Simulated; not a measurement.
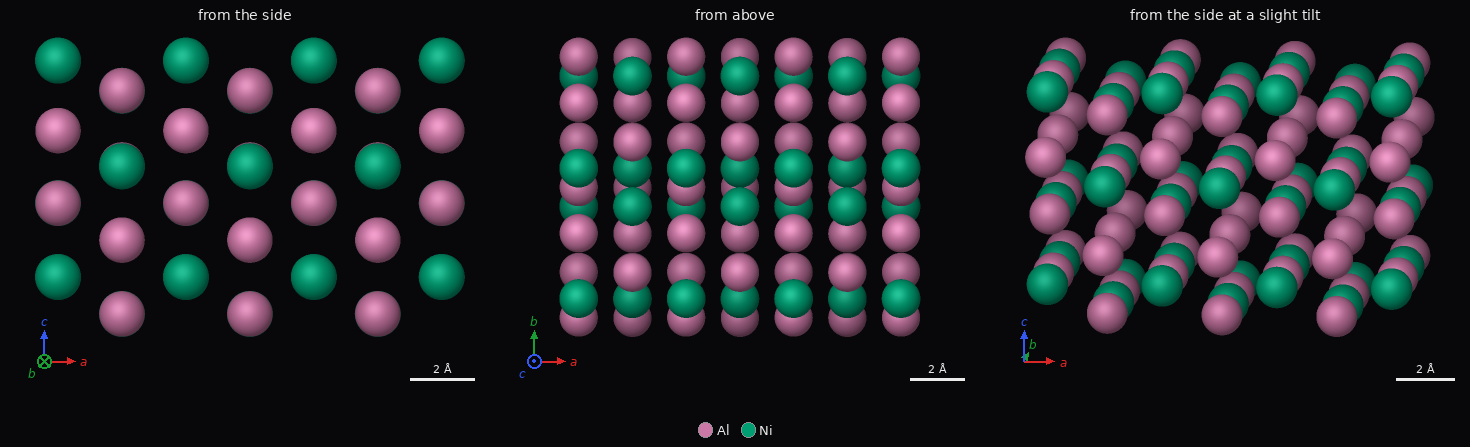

A spheres-only picture of a periodic slab, seen from the side, from above and from the side at a slight tilt. The surface normal points up in side views; the vacuum is left out. 3×2 cells are drawn in the plane, with atoms at the edges repeated.

The cell holds 8 Al, 6 Ni. The slab was cut from bulk Al3Ni2 (P-3m1).

Q: What do the upper and lower surfaces expose?

A: The top face ends in Al and Ni, the bottom face in Al and Ni. The two faces are alike.

Q: How far apart are the outermost atoms along the normal?

A: About 8 Å from the lowest to the highest atom.

Q: What layers make up the slab, from top to bottom?

A: Eight planes: AlNi / AlNi / Al / AlNi / AlNi / Al / AlNi / AlNi.

Q: Index the surface.

A: (1 0 0).

It goes back to a structure based on an entry of the Materials Project, from which, or from its relaxed cell, a slab was cut. The atoms were relaxed in a fixed cell with DFT PBEsol, scalar-relativistic, plane waves, PAW, but for seven held in place.

Some atoms or directions were held in place while the rest relaxed, and force components of up to 1.0 eV/Å remain.

Run time: a run of the PBEsol relaxation behind this (14 atoms in its input) took 4.9 min on 2 threads of Intel Xeon at 2.5 GHz (Skylake/Cascade Lake), with a peak memory of 1.1 GiB. The host was shared with other jobs. The program was a development build.
